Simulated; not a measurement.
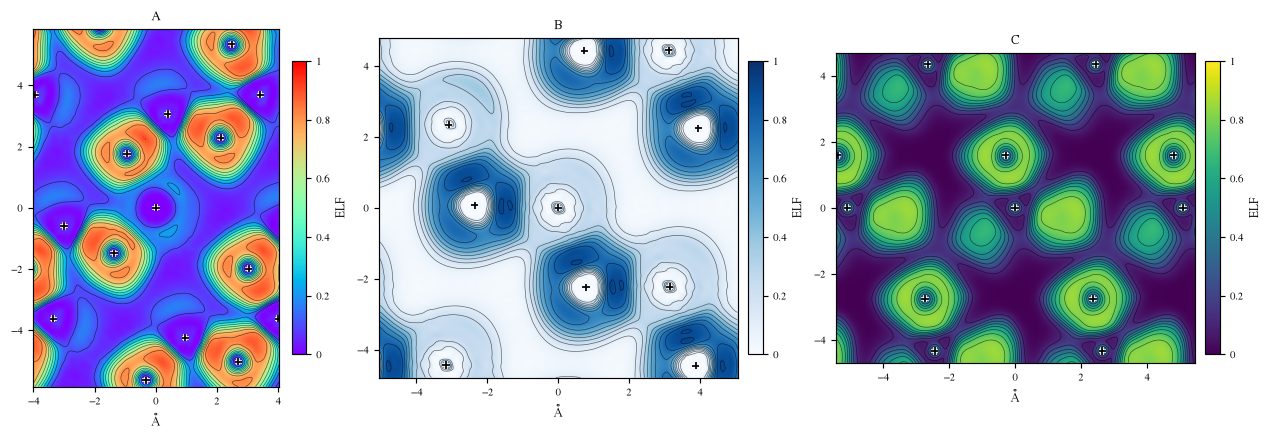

The electron localisation function of 3 systems, each on a plane through atoms (crosses mark nuclei in the plane).

Level of theory: DFT PBEsol, scalar-relativistic, plane waves, PAW.

System 1: SiO$_{2}$, the (111) plane of the calculation cell. Space group I-42d; a cell that goes back to a database of computed crystals (as listed there, or changed since), not necessarily the ambient phase.

System 2: Al$_{17}$ZnN$_{18}$ (cell charge −1, with a compensating background) (cell with a defect), the (101̄) plane of the calculation cell. 

```yaml
crystal:
  lattice:
    - [-4.67067, -2.69661, -4.98365]
    - [0.00000, 5.39323, -4.98365]
    - [4.67067, -2.69661, -4.98365]
  atoms:
    - { symbol: Zn, position: [0.27631, 0.94298, 0.27631] }
    - { symbol: Al, position: [0.27964, 0.27671, 0.94552] }
    - { symbol: Al, position: [0.94552, 0.94631, 0.61005] }
    - { symbol: Al, position: [0.27964, 0.61219, 0.61005] }
    - { symbol: Al, position: [0.94552, 0.27671, 0.27964] }
    - { symbol: Al, position: [0.61005, 0.94631, 0.94552] }
    - { symbol: Al, position: [0.94643, 0.61309, 0.94643] }
    - { symbol: Al, position: [0.61231, 0.27898, 0.61231] }
    - { symbol: Al, position: [0.61005, 0.61219, 0.27964] }
    - { symbol: Al, position: [0.22167, 0.88833, 0.88876] }
    - { symbol: Al, position: [0.22198, 0.22227, 0.55560] }
    - { symbol: Al, position: [0.88876, 0.88833, 0.22167] }
    - { symbol: Al, position: [0.22167, 0.55542, 0.22167] }
    - { symbol: Al, position: [0.88987, 0.22214, 0.88987] }
    - { symbol: Al, position: [0.55560, 0.88865, 0.55560] }
    - { symbol: Al, position: [0.88987, 0.55654, 0.55548] }
    - { symbol: Al, position: [0.55560, 0.22227, 0.22198] }
    - { symbol: Al, position: [0.55548, 0.55654, 0.88987] }
    - { symbol: N, position: [0.14114, 0.80780, 0.14114] }
    - { symbol: N, position: [0.15147, 0.15071, 0.81814] }
    - { symbol: N, position: [0.81814, 0.81814, 0.48405] }
    - { symbol: N, position: [0.15147, 0.48480, 0.48405] }
    - { symbol: N, position: [0.81814, 0.15071, 0.15147] }
    - { symbol: N, position: [0.48405, 0.81814, 0.81814] }
    - { symbol: N, position: [0.81789, 0.48455, 0.81789] }
    - { symbol: N, position: [0.48517, 0.15184, 0.48517] }
    - { symbol: N, position: [0.48405, 0.48480, 0.15147] }
    - { symbol: N, position: [0.43707, 0.10374, 0.08613] }
    - { symbol: N, position: [0.42822, 0.42923, 0.76256] }
    - { symbol: N, position: [0.08613, 0.10374, 0.43707] }
    - { symbol: N, position: [0.43707, 0.75280, 0.43707] }
    - { symbol: N, position: [0.09484, 0.42589, 0.09484] }
    - { symbol: N, position: [0.76256, 0.09488, 0.76256] }
    - { symbol: N, position: [0.09484, 0.76150, 0.75922] }
    - { symbol: N, position: [0.76256, 0.42923, 0.42822] }
    - { symbol: N, position: [0.75922, 0.76150, 0.09484] }
```

System 3: Ga$_{16}$P$_{15}$ (cell with a defect), the (001) plane of the calculation cell. Spin-polarised.

```yaml
crystal:
  lattice:
    - [5.43845, -5.43845, 5.43845]
    - [-5.43845, 5.43845, 5.43845]
    - [-5.43845, -5.43845, -5.43845]
  atoms:
    - { symbol: Ga, position: [0.24585, 0.22689, 0.49555] }
    - { symbol: Ga, position: [0.49800, 0.24809, 0.24796] }
    - { symbol: Ga, position: [0.75228, 0.25374, 0.00196] }
    - { symbol: Ga, position: [0.00177, 0.50007, 0.49979] }
    - { symbol: Ga, position: [0.25013, 0.50018, 0.25182] }
    - { symbol: Ga, position: [0.99797, 0.24819, 0.74775] }
    - { symbol: Ga, position: [0.74993, 0.75195, 0.49980] }
    - { symbol: Ga, position: [0.50168, 0.50007, 0.99964] }
    - { symbol: Ga, position: [0.74982, 0.49994, 0.75160] }
    - { symbol: Ga, position: [0.01741, 0.77173, 0.26712] }
    - { symbol: Ga, position: [0.48054, 0.00020, 0.50413] }
    - { symbol: Ga, position: [0.25013, 0.75204, 0.99997] }
    - { symbol: Ga, position: [0.74763, 0.00024, 0.25138] }
    - { symbol: Ga, position: [0.49852, 0.74624, 0.74818] }
    - { symbol: Ga, position: [0.00140, 0.00022, 0.99756] }
    - { symbol: Ga, position: [0.25436, 0.00020, 0.73229] }
    - { symbol: P, position: [0.49602, 0.00011, 0.25491] }
    - { symbol: P, position: [0.74986, 0.00001, 0.99979] }
    - { symbol: P, position: [0.00137, 0.24742, 0.49898] }
    - { symbol: P, position: [0.24917, 0.24742, 0.25111] }
    - { symbol: P, position: [0.00480, 0.00012, 0.74586] }
    - { symbol: P, position: [0.74989, 0.50005, 0.49977] }
    - { symbol: P, position: [0.49895, 0.24828, 0.99611] }
    - { symbol: P, position: [0.74588, 0.24791, 0.74838] }
    - { symbol: P, position: [0.00388, 0.50875, 0.25368] }
    - { symbol: P, position: [0.49809, 0.75238, 0.50059] }
    - { symbol: P, position: [0.24985, 0.50001, 0.99977] }
    - { symbol: P, position: [0.75372, 0.75278, 0.25164] }
    - { symbol: P, position: [0.49496, 0.49118, 0.74477] }
    - { symbol: P, position: [0.00182, 0.75276, 0.00344] }
    - { symbol: P, position: [0.25079, 0.75200, 0.74793] }
```

> Match each panel to its system.

Panel A is system 2, Al$_{17}$ZnN$_{18}$: the plane holds Zn, Al and N. Al–N (1.85 Å): the ELF peaks at about 0.90 between the atoms; a shared but strongly polarised pair. Panel B is system 3, Ga$_{16}$P$_{15}$: the plane holds Ga and P. Ga–P (2.35 Å): the ELF peaks at about 0.90 in the valence shell of P, 0.7 Å from its nucleus, and is about 0.75 at the midpoint. Panel C is system 1, SiO$_{2}$: the plane holds Si and O. Si–O (1.62 Å): the ELF peaks at about 0.85 between the atoms (a short, strongly polar bond).

Wall-clock times: PBEsol single point (24 atoms), 1 s; PBEsol relaxation (2 runs, 31 to 36 atoms), 8.1 s to 2.4 min each. They ran on 8 threads of Arm Neoverse V2. Launch command: `dft run input.yaml --threads 8 --pin off --max-ram 16384MiB --backend cpu --events-out ev --progress --plain --runs-dir out`. This isn't a like-for-like benchmark. The hosts were shared with other jobs. The program was a development build.
